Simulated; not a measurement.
# Run report: SrHfO3, single-point calculation

The run: single-point calculation of SrHfO3 (I4/mcm, 10 atoms in the cell). Method and program: DFT PBE, scalar-relativistic, plane waves, PAW, no spin polarisation.

The structure derives from a Materials Project entry. Figures and captions count atoms from 1; the log counts them from 0 in places.

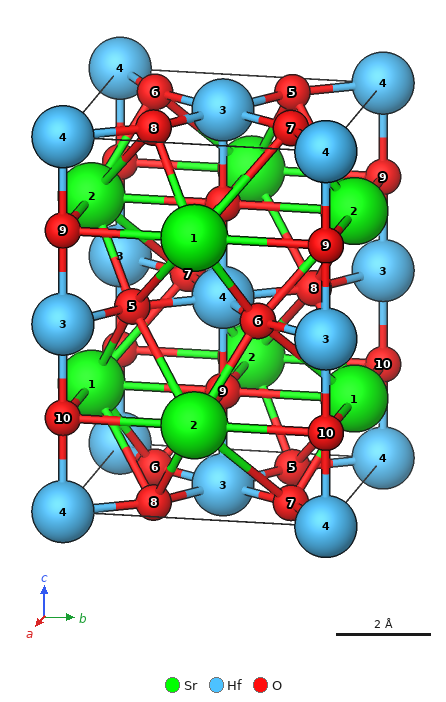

Fig. 1: The input geometry (ball-and-stick view of the cell 2 times as large as that of the calculation, set on its symmetry axes, seen slightly off an axis; atoms are numbered from 1 in the order of the input).

Summary

```json
{"quantity": "outcome", "value": "converged"}
{"quantity": "space group (tolerance 0.01 Å)", "value": "I4/mcm (140)"}
{"quantity": "electrons treated", "value": "108"}
{"quantity": "free energy", "value": "−41954.1207 eV"}
{"quantity": "Fermi energy", "value": "13.166 eV"}
{"quantity": "gap on the k-point mesh", "value": "4.17 eV"}
{"quantity": "pressure", "value": "5.77 GPa"}
{"quantity": "largest force (length of the vector)", "value": "0.178 eV/Å"}
{"quantity": "hardware", "value": "8 threads of Intel Xeon @ 2.50GHz (Skylake/Cascade Lake), 192 GiB of memory available, shared host"}
{"quantity": "wall time", "value": "1.5 s (CPU time 8.8 s)"}
{"quantity": "peak memory", "value": "0.79 GiB"}
```

Spin–orbit coupling is left out, which matters for Hf. The cell is under a pressure of 5.8 GPa at this level, so it is not at its equilibrium volume.

Input
```yaml
crystal:
  lattice:
    - [-2.86398873, 2.86398873, 4.13293602]
    - [2.86398873, -2.86398873, 4.13293602]
    - [2.86398873, 2.86398873, -4.13293602]
  atoms:
    - { symbol: Sr, position: [0.25, 0.75, 0.5] }
    - { symbol: Sr, position: [0.75, 0.25, 0.5] }
    - { symbol: Hf, position: [0.5, 0.5, 0.0] }
    - { symbol: Hf, position: [0.0, 0.0, 0.0] }
    - { symbol: O, position: [0.69841257, 0.19841257, 0.89682514] }
    - { symbol: O, position: [0.19841257, 0.30158743, 0.5] }
    - { symbol: O, position: [0.80158743, 0.69841257, 0.5] }
    - { symbol: O, position: [0.30158743, 0.80158743, 0.10317486] }
    - { symbol: O, position: [0.75, 0.75, 0.0] }
    - { symbol: O, position: [0.25, 0.25, 0.0] }
basis:
  ecutwfc: 420
kpoints:
  mp_grid: { grid: [4, 4, 4] }
hamiltonian:
  xc: pbe
scf:
  occupations: { method: gaussian, width: 0.1 }
output:
  forces: true
  stress: true
  eigenvalues: true
```

Launch command:
```bash
dft run input.yaml --threads 8 --pin off --max-ram 22528MiB --backend cpu --events-out ev --progress --plain --runs-dir out
```

Output
```
Engine: dft, x86_64-unknown-linux-gnu
Pseudopotentials: kind: paw
Pseudopotential: Sr, paw, valence charge 10, recommended cutoff 420 eV (normal), Sr.paw
Pseudopotential: Hf, paw, valence charge 26, recommended cutoff 420 eV (normal), Hf.paw
Pseudopotential: O, paw, valence charge 6, recommended cutoff 420 eV (normal), O.paw
Functional definition: PBE
  parameter kappa = 0.804
  parameter beta = 0.06672455060314922
  exchange = pbe_x(kappa = kappa, mu = beta*pi^2/3)
  correlation = pbe_c(beta = beta)
Crystal: 10 atoms, lattice volume = 135.600 Å³
Basis set: ecut = 420 eV, 2677 PW (Γ), exchange–correlation on 80×80×80 points (8 copies of the dense FFT grid, shifted against one another)
Bands: 65, of which v1, the nominal top of the filled ones, is band 54 counted from 1 (53 counted from 0)
Symmetry: 16 space group operations
Space group: I4/mcm (ITA 140), of the structure as read, at distance tolerance 5.1e-5 Å
k-points: 13 of 64
Non-local potential: Sr, projectors of the file, l = 0: 3, l = 1: 2, l = 2: 2
Non-local potential: Hf, projectors of the file, l = 0: 3, l = 1: 2, l = 2: 2, l = 3: 3
Non-local potential: O, projectors of the file, l = 0: 2, l = 1: 2, l = 2: 1
PAW form: soft (Blöchl's): semilocal exchange-correlation on the pseudo side does not see the compensation charge
PAW one-centre angular grid: Sr, 110 points (default); XC on 64 Gauss nodes
PAW one-centre angular grid: Hf, 590 points (default); XC on 64 Gauss nodes
PAW one-centre angular grid: O, 110 points (default); XC on 64 Gauss nodes
Initial density: superposition of atomic densities (neutral atoms: chi_scale 0, normalization atom), corrected by the library's trained network
Initial wavefunctions: pseudopotential atomic-orbital guess
Functional: x = pbe(κ = 0.804, μ = 0.2195149727645171), c = pbe(β = 0.06672455060314922)
SCF iter   1: F=—  HF=-41954.111476 eV  |F-HF|=—  |Δ(HF+E_count)|=         —  Δρ=1.17e-3  dr2=1.28e-3  ethr=1.77e-3  ⟨swp⟩=9.7  Hψ=3796  notcnv=0
preconditioner: auto → Resta (q_TF=auto, 2.627 Å⁻¹)  ε∞=4.3  [insulator: Δε(μ)=4.159 eV  Ē_g=17.930 eV  σ=0.100 eV  W_gap=1.00  n_scr=50 (ndim 8)  ℏωp=32.5 eV  f_vac=0.012  D(μ)=0.00/eV (n_scr^D=0)  ε∞_Penn≈4.3]
SCF iter   2: F=—  HF=-41954.120482 eV  |F-HF|=—  |Δ(HF+E_count)|=   9.01e-3  Δρ=8.89e-4  dr2=8.71e-4  ethr=1.18e-6  ⟨swp⟩=3.2  Hψ=2201  notcnv=0
SCF iter   3: F=—  HF=-41954.120564 eV  |F-HF|=—  |Δ(HF+E_count)|=   8.28e-5  Δρ=3.61e-4  dr2=9.82e-5  ethr=8.07e-7  ⟨swp⟩=2.0  Hψ=1354  notcnv=0
automatic band count: iteration 3 solves 63 bands in place of 65: the levels show a gap, and the empty bands left out lie too high to hold charge; the band table lists the bands solved (type scf.n_extra_bands for more)
SCF iter   4: F=—  HF=-41954.120671 eV  |F-HF|=—  |Δ(HF+E_count)|=   1.07e-4  Δρ=1.74e-4  dr2=3.27e-5  ethr=9.10e-8  ⟨swp⟩=2.0  Hψ=1007  notcnv=0
SCF iter   5: F=—  HF=-41954.120692 eV  |F-HF|=—  |Δ(HF+E_count)|=   2.09e-5  Δρ=4.16e-5  dr2=2.21e-6  ethr=3.02e-8  ⟨swp⟩=2.0  Hψ=1483  notcnv=0
SCF iter   6: F=—  HF=-41954.120691 eV  |F-HF|=—  |Δ(HF+E_count)|=   1.31e-6  Δρ=1.96e-5  dr2=4.95e-7  ethr=2.05e-9  ⟨swp⟩=2.0  Hψ=1478  notcnv=0
SCF iter   7: F=-41954.120691 eV  HF=-41954.120691 eV  |F-HF|=1.10e-8  |Δ(HF+E_count)|=   8.81e-8  Δρ=5.76e-6  dr2=4.83e-8  ethr=9.26e-11  ⟨swp⟩=7.5  Hψ=3922  notcnv=0
SCF 1 converged in 7 iterations: F = -41954.120691 eV  dr2 = 4.83e-8
  greatest PAW one-centre occupation: 0.999 electrons in one spin orbital (limit 2), on the Hf atom at site 2 (counted from 0), in its partial waves of l = 0
```

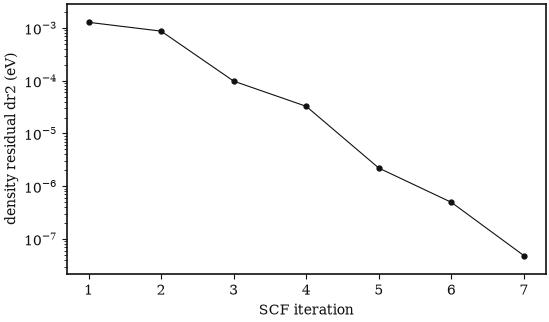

Fig. 2: Convergence of the self-consistent field: density residual dr2 against the SCF iteration. The residual falls at every step.

```
SCF converged after 7 iterations
Free energy (F): -41954.120691 eV
Harris-Foulkes:  -41954.120691 eV  (|F-HF|=1.10e-8)
Internal energy: -41954.120691 eV  (E = F + TS)
E sigma→0 (E₀):  -41954.120691 eV
Fermi energy:    13.165778 eV
--- Per-component energies (eV) ---
  E_band       = -204.328022
  E_kinetic    = 2394.179165
  E_local      = -16145.543858  (includes V_loc(G=0)·N_el)
  E_nonlocal   = -1792.630413
  E_hartree    = 7110.674117
  E_xc         = -1395.653225
  E_vxc        = -1429.536917  (∫ρ·V_xc dr)
  E_paw        = -20195.069936  (= ΣΔE_a)
  E_vpaw       = 2547.834686  (= ΣTr[D̂ρ^β])
  E_aug_tail   = 0.014917  (compensation charges beyond the density's cutoff)
  E_ewald      = -11930.091456
  E_smearing   = -0.000000  (= −TS)
  E_closure    = 0.000000  (closes the sum)
  Σ components = -41954.120691   (vs F -41954.120691, Δ=0.00e0)
--- Forces (eV/Å), atoms counted from 1 ---
  atom   1  Sr    -0.00000000     0.00000000     0.00000000
  atom   2  Sr     0.00000000    -0.00000000    -0.00000000
  atom   3  Hf     0.00000000     0.00000000     0.00000000
  atom   4  Hf     0.00000000     0.00000000     0.00000000
  atom   5  O     -0.12580525    -0.12580525    -0.00000000
  atom   6  O      0.12580525    -0.12580525     0.00000000
  atom   7  O     -0.12580525     0.12580525    -0.00000000
  atom   8  O      0.12580525     0.12580525     0.00000000
  atom   9  O      0.00000000    -0.00000000     0.00000000
  atom  10  O     -0.00000000    -0.00000000    -0.00000000
  max |Σ_I F_I| component: 5.59e-17 eV/Å
--- Stress (GPa, compression-positive) ---
        5.873865       0.000000       0.000000
        0.000000       5.873865      -0.000000
        0.000000      -0.000000       5.555538
  P = ⅓ Tr σ = 5.7678 GPa (57.678 kbar)
--- Band table (eV; the first three rows and the last of 13) ---
  k-point 0: bands = ["-48.4403", "-48.4378", "-21.4758", "-21.4399", "-17.4278", "-17.4103", "-17.4103", "-17.2903", "-17.2603", "-17.2603", "-5.6596", "-5.3283", "-5.0373", "-4.3523", "-4.3523", "-4.2910", "-3.7034", "-3.7034", "-3.4494", "-3.3088", "-3.3088", "-3.1679", "1.7003", "1.7067", "1.7067", "1.7409", "1.7438", "1.7438", "1.7443", "1.7461", "1.7617", "1.7618", "1.7618", "1.8337", "1.8374", "1.8374", "6.9319", "7.4613", "7.4745", "7.8936", "7.9437", "7.9437", "9.3286", "9.3848", "9.3848", "10.1720", "10.3650", "10.3650", "10.6278", "11.0135", "11.0182", "11.0182", "11.0645", "11.0645", "15.2515", "15.2515", "15.5846", "16.2088", "16.4555", "17.8602", "17.9701", "17.9701", "17.9930"]
  k-point 1: bands = ["-48.4399", "-48.4383", "-21.4706", "-21.4455", "-17.4315", "-17.4142", "-17.3396", "-17.3314", "-17.2874", "-17.2574", "-5.7375", "-5.1514", "-4.9043", "-4.7948", "-4.5585", "-4.4418", "-3.5824", "-3.4381", "-3.3776", "-3.3630", "-3.1821", "-2.9266", "1.7020", "1.7080", "1.7413", "1.7446", "1.7454", "1.7473", "1.7482", "1.7502", "1.7563", "1.7565", "1.7606", "1.7666", "1.8330", "1.8363", "6.9856", "7.4332", "7.5523", "8.2094", "8.2686", "8.4975", "8.7019", "9.2401", "9.3700", "9.6542", "9.7160", "9.9351", "9.9645", "10.5706", "10.7400", "10.8675", "10.8880", "11.0771", "15.4300", "16.3175", "16.5790", "17.1500", "17.5095", "17.7976", "18.0042", "18.3471", "18.6295"]
  k-point 2: bands = ["-48.4394", "-48.4388", "-21.4654", "-21.4511", "-17.4351", "-17.4186", "-17.4159", "-17.2845", "-17.2546", "-17.2499", "-5.8709", "-5.2274", "-4.9683", "-4.9239", "-4.7231", "-4.2440", "-3.4563", "-3.4268", "-3.3817", "-3.1540", "-3.0523", "-2.7304", "1.7031", "1.7085", "1.7163", "1.7404", "1.7447", "1.7462", "1.7508", "1.7510", "1.7532", "1.7554", "1.7637", "1.8144", "1.8328", "1.8366", "6.9404", "7.1743", "7.1869", "7.4003", "8.8076", "9.1221", "9.2126", "9.2276", "9.2306", "9.2816", "9.3483", "9.5254", "9.9118", "10.1186", "10.4036", "10.7932", "10.8516", "11.0780", "15.6511", "17.3277", "17.3729", "17.4817", "17.7938", "18.0812", "18.6783", "18.8824", "19.0022"]
  k-point 12: bands = ["-48.4397", "-48.4385", "-21.4657", "-21.4509", "-17.4341", "-17.4166", "-17.4166", "-17.2791", "-17.2554", "-17.2554", "-5.9634", "-5.2683", "-4.9678", "-4.6535", "-4.6535", "-4.3126", "-3.4943", "-3.4943", "-3.3899", "-3.1068", "-3.1068", "-2.8082", "1.7100", "1.7103", "1.7103", "1.7404", "1.7452", "1.7459", "1.7486", "1.7486", "1.7562", "1.7562", "1.7621", "1.8123", "1.8376", "1.8376", "7.1485", "7.1795", "7.1923", "7.4683", "8.7646", "8.7646", "9.1475", "9.2831", "9.2831", "9.3059", "9.3059", "9.8300", "10.0259", "10.0259", "10.3055", "10.9548", "10.9828", "10.9828", "15.9893", "17.2032", "17.2032", "17.6997", "17.7023", "17.9953", "18.2748", "18.2748", "18.3950"]
```

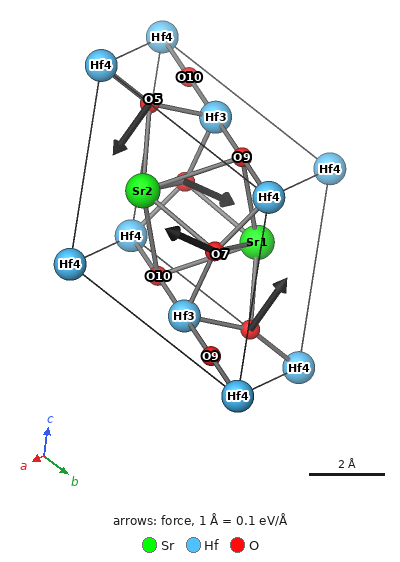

Fig. 3: Forces on the atoms as black arrows (ball-and-stick view of the cell of the calculation, seen slightly off an axis; atoms are numbered from 1 in the order of the input). The largest act on O5, O6, O7, O8 (0.18 eV/Å). The geometry is not a stationary point of this energy.

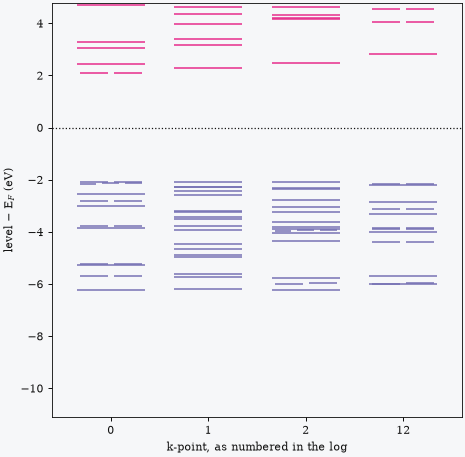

Fig. 4: Kohn–Sham levels near the Fermi level (dotted) at the few k-points that the log prints; levels within 0.02 eV of each other stand side by side. Among these points the highest filled and lowest empty levels are 4.17 eV apart, which is the gap on the mesh.
